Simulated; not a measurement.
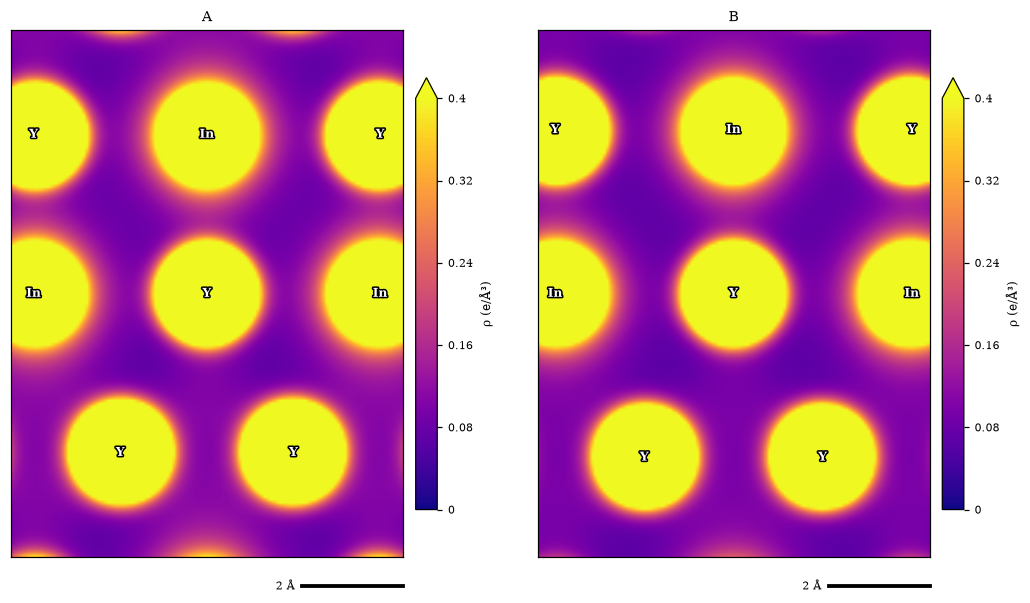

Y2In. The valence pseudo-density of two cells that differ in size, on the (110) plane of each (indices in the axes of the calculation cell), at one length scale and on one colour scale: B has 32.4 Å³ an atom and A 29.7.

Space group P6₃/mmc.

Method: DFT r2SCAN, scalar-relativistic, plane waves, PAW.

Core electrons are frozen (PAW), and the valence fields are smoothed inside the atomic spheres.

The larger cell:

```cif
data_structure
_symmetry_space_group_name_H-M 'P 1'
_symmetry_Int_Tables_number 1
_cell_length_a 5.6337
_cell_length_b 5.6337
_cell_length_c 7.0833
_cell_angle_alpha 90.000
_cell_angle_beta 90.000
_cell_angle_gamma 120.000
_cell_volume 194.69
loop_
_atom_site_label
_atom_site_type_symbol
_atom_site_fract_x
_atom_site_fract_y
_atom_site_fract_z
_atom_site_occupancy
Y1 Y 0.33333 0.66667 0.75000 1
Y2 Y 0.66667 0.33333 0.25000 1
Y3 Y 0.00000 0.00000 0.00000 1
Y4 Y 0.00000 0.00000 0.50000 1
In1 In 0.33333 0.66667 0.25000 1
In2 In 0.66667 0.33333 0.75000 1
```

The smaller cell: a = 5.472 Å, b = 5.472 Å, c = 6.880 Å, α = 90.00°, β = 90.00°, γ = 120.00°.

What does the compression do to the bonding and the properties?

From the larger cell to the smaller, the shortest Y–In contact goes from 3.25 to 3.16 Å, and the density at its midpoint from 0.14 to 0.16 e/Å³; Y–Y goes from 3.54 to 3.44 Å, and the density at its midpoint from 0.1 to 0.11 e/Å³; the pressure goes from −6 to −2.3 GPa.

Of two timed runs behind this (r2SCAN single point; inputs of 6 atoms), the shorter took 70 s of wall time and the longer 74 s, on one thread of Arm Neoverse V2. Launch command: `dft run input.yaml --threads 1 --pin off --max-ram 2560MiB --backend cpu --events-out ev --progress --plain --runs-dir out`. The hosts were shared, so the times are rough. The program was a development build.
